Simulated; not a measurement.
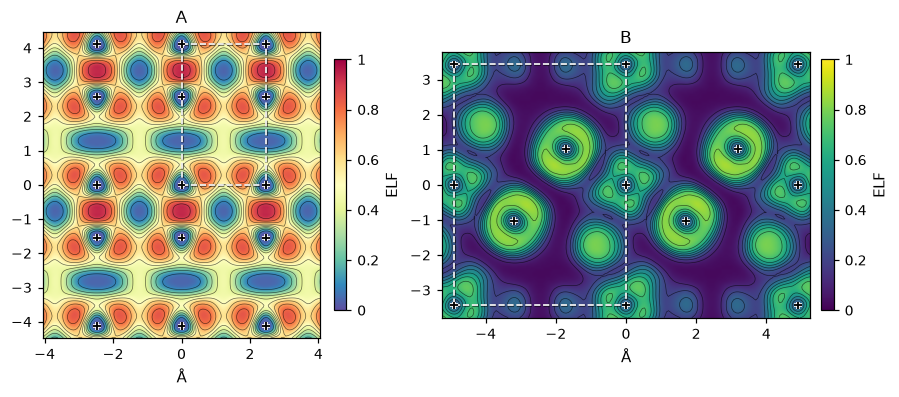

The ELF of 2 systems, each on a plane through atoms (crosses mark nuclei in the plane).

The calculation used Kohn-Sham DFT of a periodic cell, PBE, built-in PAW.

System 1: C, the (010) plane of the conventional cell. Space group P6₃/mmc; computed pressure about 22 GPa in this cell.

```xyz
4
Lattice="2.4717 0.0000 0.0000 -1.2358 2.1405 0.0000 0.0000 0.0000 4.1186" Properties=species:S:1:pos:R:3 pbc="T T T"
C     1.2358    0.7135    3.8595
C     0.0000    1.4270    1.8002
C     1.2358    0.7135    2.3184
C     0.0000    1.4270    0.2591
```

System 2: IrO$_{2}$, the (101̄) plane of the conventional cell. Space group P2₁/c; a cell that goes back to a database of computed crystals (as listed there, or changed since), not necessarily the ambient phase; computed pressure about 3 GPa in this cell.

```
Ir O
1.0
     0.04903    4.90337    0.00000
     0.00000    0.00000   -4.90337
    -4.90337   -0.04903    0.00000
Ir O
4 8
Direct
  0.00000 0.00000 0.00000
  0.50000 0.50000 0.00000
  0.00000 0.50000 0.50000
  0.50000 0.00000 0.50000
  0.34987 0.65013 0.65013
  0.84987 0.84987 0.34987
  0.65013 0.15013 0.84987
  0.15013 0.34987 0.15013
  0.65013 0.34987 0.34987
  0.15013 0.15013 0.65013
  0.34987 0.84987 0.15013
  0.84987 0.65013 0.84987
```

Match each panel to its system.

Answer. Panel A is system 1, C: the plane holds C. C–C (1.54 Å): the ELF peaks at about 0.95 between the atoms, as expected for a covalent bond. Panel B is system 2, IrO$_{2}$: the plane holds Ir and O. Ir–O (2.00 Å): the ELF peaks at about 0.85 in the valence shell of O, 0.6 Å from its nucleus, and is about 0.20 at the midpoint: no localised pair shows between them.

Wall times: PBE relaxation (4 atoms), 1.6 s on 2 threads; PBE single point (12 atoms), 5.1 s on 4 threads. They ran on Arm Neoverse V2. Launch command of the longer: `dft run input.yaml --threads 4 --pin off --max-ram 11264MiB --backend cpu --events-out ev --progress --plain --runs-dir out`. The times give a sense of scale, and aren't a controlled comparison. The hosts were shared, and the program was a development build.
